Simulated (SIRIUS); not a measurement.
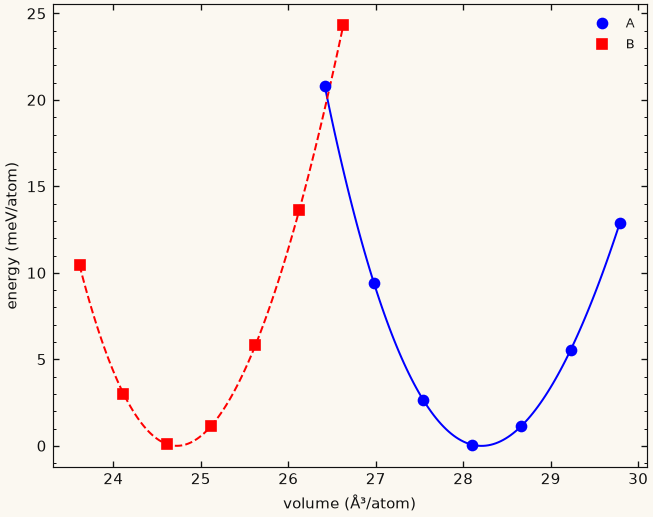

The figure compares two calculations of the energy against volume, each curve from its own zero. The first is for CdSe, space group P6_3mc (No. 186).

The cell holds 4 atoms.

How it was computed, with SIRIUS 7.12.0: plane-wave DFT, no spin polarisation; energies at scaled volumes of the given cell, shape and fractions fixed, counted from the fit's minimum, third-order Birch-Murnaghan fit. Level: PBEsol.

k mesh 7×7×4; occupations Fermi–Dirac; smearing width 0.05 eV; potentials dojo sr pbesol 0.4.1 standard; wave cutoff 1388 eV; density cutoff 5552 eV.

In the second, Se is replaced by S on all its sites, which gives CdS in the same structure.

Which of A and B is the second calculation, and what did the change do?

B. The equilibrium volume falls from 28.21 to 24.73 Å³/atom (−12 %) and the bulk modulus rises from 51.7 to 61.2 GPa (+18 %).

For both, limits of the calculation: the atomic fractions, and in a volume scan the shape, are frozen while scaling, which makes layered, chain and framework solids too stiff.

V0 and the bulk modulus come from third-order Birch–Murnaghan fits.

Run times: of two timed runs behind this (PBEsol equation of state; inputs of 4 atoms), the shorter took 14 min of wall time and the longer 18 min, on 4 threads of Intel Xeon Platinum 8375C (Ice Lake). The hosts were shared, so the times are rough.
